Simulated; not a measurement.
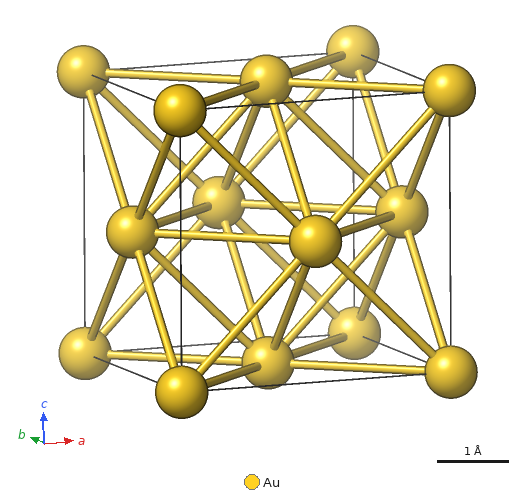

Shown here is a ball-and-stick view of the crystal, taken slightly off an axis. The lines enclose the drawn cell (a repeat of the simulation cell); boundary atoms appear with their images.

Cell dimensions are a = 4.09 Å, b = 4.09 Å, c = 4.01 Å, α = 88.97°, β = 88.97°, γ = 87.85°.

> How many atoms does the cell contain?

4 (gold), counting shared atoms by their share.

> What do the bonds build: molecules, chains, layers or a framework?

The bonds build a three-dimensional framework.

> Which symmetric structure lies closest to this one?

Strictly the space group is C2/m (No. 12, within 0.01 Å). It is a distorted form of a face-centred cubic structure, space group Fm-3m (No. 225) within 0.25 Å: face-centred cubic (Cu type).

The initial geometry was a structure based on an entry of the Crystallography Open Database. The cell was then strained or its atoms displaced on purpose. It was run through an electronic-structure code as a DFT input.

Cost: the PBEsol single point behind this took 7.1 s of wall time on one thread (processor not recorded). The program was a development build.
